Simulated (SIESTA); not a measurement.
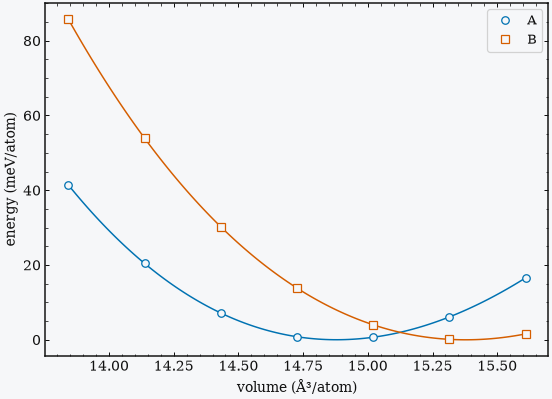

The figure compares two calculations of the energy against volume, each curve from its own zero. The first is for BaZrO₃, space group Pm-3m (No. 221).

The cell holds 5 atoms.

Calculation (SIESTA 5.4.2): DFT in numerical atomic orbitals with pseudopotentials, no spin polarisation; energies at scaled volumes of the given cell, shape and fractions fixed, counted from the fit's minimum, third-order Birch-Murnaghan fit. Level: PBEsol.

k mesh 4×4×4; occupations Fermi–Dirac; smearing width 0.05 eV; potentials PseudoDojo 0.4 standard, converted to PSML, two zetas on semicore shells; program settings basis DZP, mesh cutoff 800 Ry.

In the second, the level changes from PBEsol to PBE. The second calculation uses k mesh 6×6×6.

### Which of A and B is the second calculation, and what did the change do?

B. The equilibrium volume rises from 14.88 to 15.38 Å³/atom (+3.4 %) and the bulk modulus falls from 161 to 149 GPa (−7.5 %).

For both, limits of the calculation: mulliken charges mean little with such far-reaching orbitals.

V0 and the bulk modulus come from third-order Birch–Murnaghan fits.

Timing: 16 timed runs behind this (inputs of 5 atoms) needed 81 s to 11 min of wall time each (median 91 s), on one thread of Arm Neoverse V2 or Intel Xeon 6975P-C (Granite Rapids). Among them: PBE single point (7 runs), 81 s to 1.7 min each; PBEsol equation of state, 11 min. Each time covers all that its run computed. The hosts were shared with other jobs.
